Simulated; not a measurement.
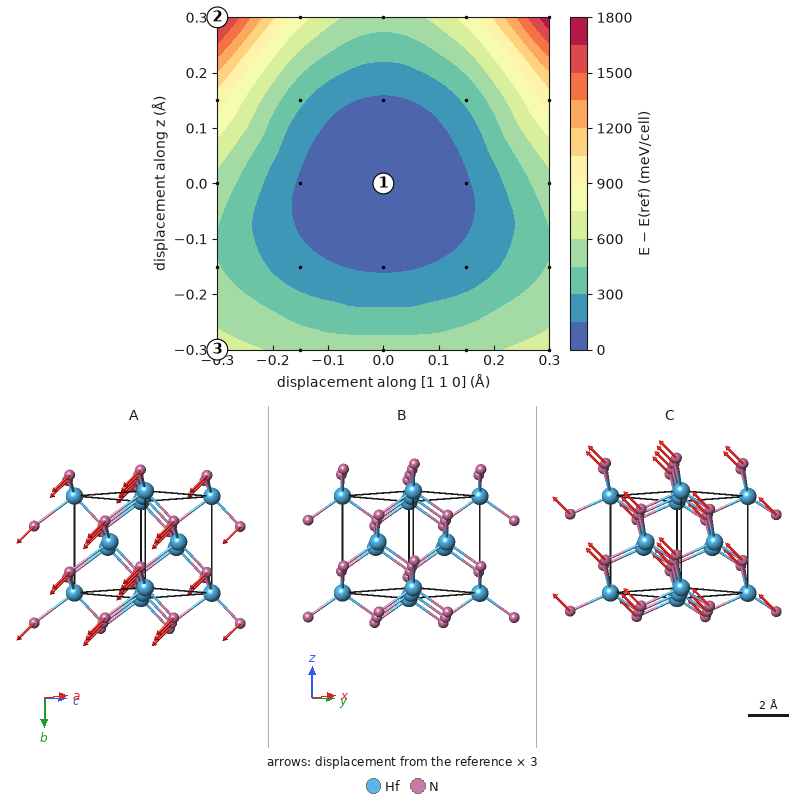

A crystal of HfN (F-43m): the N atom (one in each cell of 2 atoms) is moved over the plane of the Cartesian directions [1 1 0] and z, all else fixed. The map is interpolated between the computed points (dots). The frames are shuffled; each belongs to one numbered point. The picture is a ball-and-stick view of the conventional cell (4 times the calculation's cell), seen nearly along the normal of the scanned plane. Red arrows: displacements from the reference. Lengths and directions refer to the drawn axes.

Computed with an electronic-structure code, DFT PBEsol, scalar-relativistic, plane waves, PAW. (plane-wave cutoff 420 eV; k-point mesh 16 × 16 × 16; occupations gaussian; smearing width 0.15 eV; no spin polarisation). Energies (free energies at the smearing named) are counted from the cell as listed in its source, which wasn't relaxed.

Question: Which frame belongs to which numbered point?

Answer: Point 1 is frame B, at (0.00, 0.00) and 0 meV/cell; 2 is frame C, at (−0.30, 0.30) and 1770 meV/cell; 3 is frame A, at (−0.30, −0.30) and 652 meV/cell. In pairs of (displacement along [1 1 0] (Å); displacement along z (Å)): the lowest computed point lies at (0.00, 0.00) (0 meV/cell), the highest at (−0.30, 0.30), (0.30, 0.30) (1770 meV/cell).  Over the ranges scanned the energy rises by about as much along both axes.

Cost: 13 of the runs behind this (PBEsol single point; inputs of 2 atoms) needed 5.9 to 69 s of wall time each (median 51 s), on one thread of Intel Xeon at 2.7 GHz. Launch command: `dft run input.yaml --threads 1 --pin off --max-ram 2560MiB --backend cpu --events-out ev --progress --plain --runs-dir out`. The hosts were shared, so the times are rough. The program was a development build.
